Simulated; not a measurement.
```
Si Ni
1.0
     5.44683   -2.72341    2.72341
     0.00000    2.72341    2.72341
    -5.44683   -2.72341    2.72341
Si Ni
8 4
Direct
  0.38778 0.50000 0.12500
  0.88778 0.00000 0.12500
  0.86222 0.50000 0.62500
  0.36222 0.00000 0.62500
  0.61222 0.50000 0.87500
  0.11222 0.00000 0.87500
  0.13778 0.50000 0.37500
  0.63778 0.00000 0.37500
  0.76799 0.50000 0.25000
  0.26799 0.00000 0.25000
  0.23201 0.50000 0.75000
  0.73201 0.00000 0.75000
```

Space group C2/m; computed without spin polarisation.

Theory: DFT PBE, scalar-relativistic, plane waves, PAW.

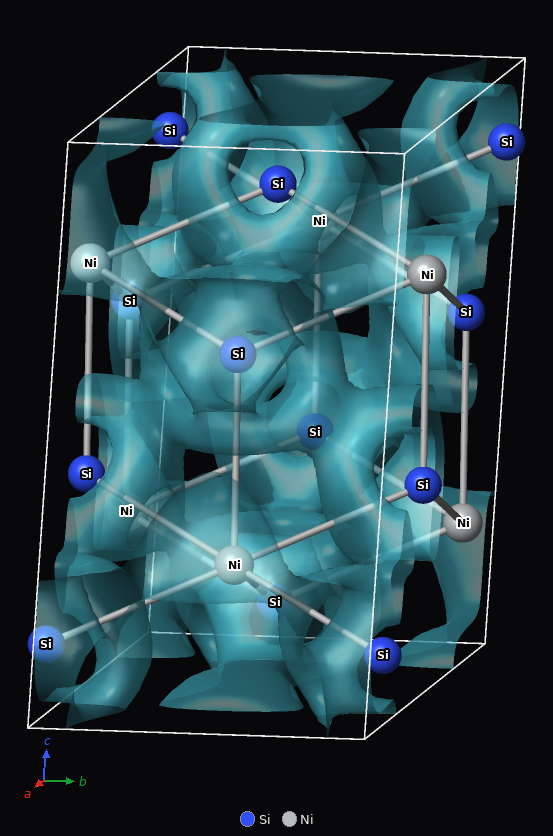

Si2Ni. Isosurface of the electron localisation function at 0.6 (cyan), seen slightly off an axis. Only the valence region is drawn (cores and ρ < 0.01 e/Å³ removed). Sticks mark near contacts.

### Where are the electrons localised?

The surface consists of one network that runs through the whole crystal, counted in one cell of 12 atoms. Any copies at cell faces, edges or corners count once.

Values along some short contacts:
Si–Ni (2.33 Å): the ELF peaks at about 0.80 in the valence shell of Si, 0.9 Å from its nucleus, and is about 0.55 at the midpoint. Si–Ni (2.37 Å): the ELF peaks at about 0.75 in the valence shell of Si, 0.9 Å from its nucleus, and is about 0.50 at the midpoint.

### Does the calculation make it a metal, or give it a gap?

It is metallic or semimetallic at this level of theory: no gap opens.

Timing: the PBE single point behind this (6 atoms in its input) needed 83 s of wall time on 2 threads of Intel Xeon at 2.7 GHz, with a peak memory of 1.8 GiB. The command was `dft run input.yaml --threads 2 --pin off --max-ram 5120MiB --backend cpu --events-out ev --progress --plain --runs-dir out`. The host was shared with other jobs. The program was a development build.
